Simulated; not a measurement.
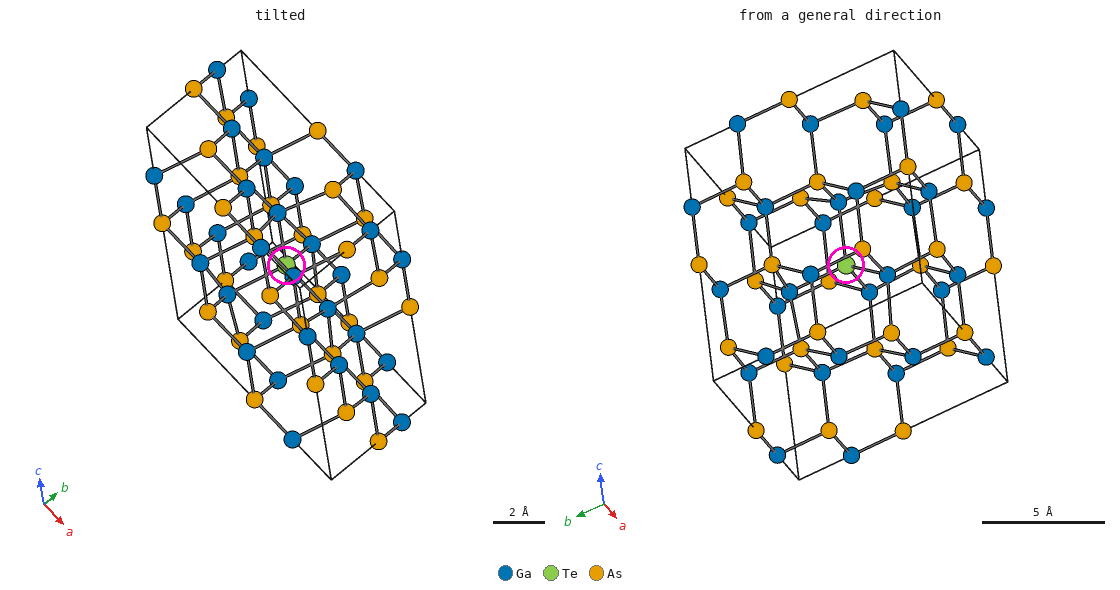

Shown here is a ball-and-stick view of the crystal, taken slightly off an axis and from a general direction. The frame is the supercell; atoms at its boundary are shown with their periodic copies. The host is GaAs, in a cell of 32 sites, and the cell carries a charge of +1. A ring marks the defect's site.

Which defect is modelled here, and what are its neighbours?

Tellurium on an arsenic site (a substitutional impurity). It is bonded to four Ga in a tetrahedral arrangement at about 2.6 Å.

The atoms were relaxed in the host's cell with DFT LDA, scalar-relativistic, plane waves, PAW.

Run time: the LDA relaxation behind this (32 atoms in its input) took 8.7 min of wall time on 4 threads of Intel Xeon at 2.7 GHz, with a peak memory of 4.6 GiB. The machine was shared, and the program was a development build.
